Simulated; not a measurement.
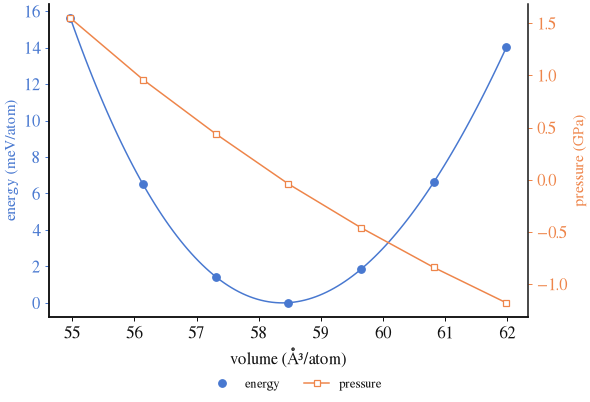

The picture above shows the energy and pressure against volume for PbSe, space group Fmm2 (No. 42).

The given structure:
```
Pb Se
1.0
     0.00000   12.00080    3.12544
     3.11815    0.00000    3.12544
     3.11815   12.00080    0.00000
Pb Se
2 2
Direct
  0.80527 0.19073 0.80927
  0.19073 0.80527 0.19473
  0.29558 0.67442 0.32558
  0.67442 0.29558 0.70442
```

Calculation: plane-wave DFT, no spin polarisation; energies at scaled volumes of the given cell, shape and fractions fixed, counted from the fit's minimum, third-order Birch-Murnaghan fit. Level: PBE.

- k mesh: 6×6×6
- occupations: Fermi–Dirac
- smearing width: 0.05 eV
- potentials: built-in PAW
- wave cutoff: 420 eV
- density cutoff: 1680 eV

Give the fitted equation-of-state parameters.

Answer. A third-order Birch–Murnaghan fit gives V0 = 58.38 Å³/atom, B0 = 22.5 GPa and B′ = 4.4.

Read off the course of the pressure.

Answer. It falls from 1.55 GPa at volume 54.97 Å³/atom to −1.18 GPa at 61.99 Å³/atom, and changes sign near 58.4 Å³/atom.

Keep in mind: spin-orbit coupling left out, heavy elements; the atomic fractions, and in a volume scan the shape, are frozen while scaling, which makes layered, chain and framework solids too stiff.

The PBE equation of state behind this (4 atoms in its input) took 97 s (wall time) on 2 threads of Intel Xeon at 2.7 GHz. The host was shared with other jobs. The program was a development build.
